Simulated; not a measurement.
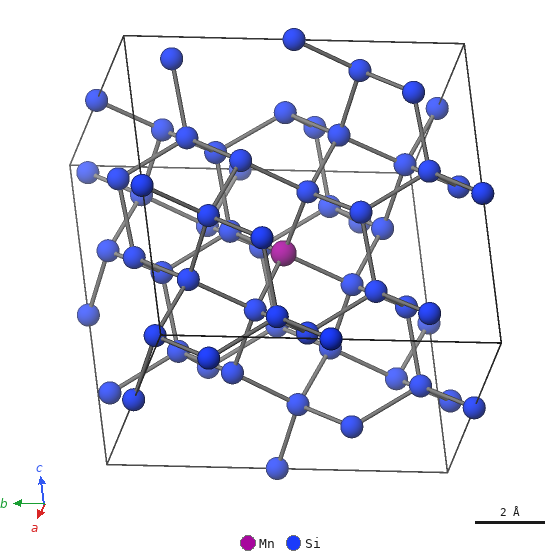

Ball-and-stick drawing of the structure, looking from a general direction. Atoms at the boundary of the supercell (the box) are drawn once for each face, edge or corner they touch. The host is Si, in a cell of 48 sites, and the cell is neutral.

What kind of defect was put in?

Manganese on a silicon site (a substitutional impurity). It is bonded to four Si in a distorted tetrahedral arrangement at about 2.4 Å.

Electronic-structure method: DFT PBE, scalar-relativistic, plane waves, PAW. Parameters: cutoff 420 eV, 2×2×2 k-points, Gaussian smearing of 0.02 eV, collinear spins.

Is the defect spin-polarised?

Yes, a net moment of 3.0 μB per cell in this solution.

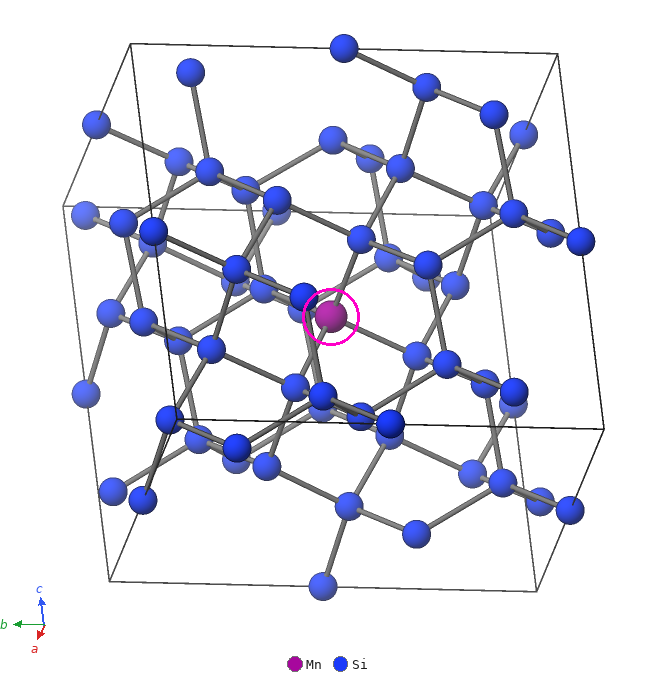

The same cell with a ring at the defect's site.

The atoms were relaxed in the host's cell with DFT PBE, scalar-relativistic, plane waves, PAW.

Timing: a run of the PBE relaxation behind this (48 atoms in its input) took 3.3 min (wall time) on 4 threads of Arm Neoverse V2, with a peak memory of 2.9 GiB. The machine was shared, so the time is rough. The program was a development build.
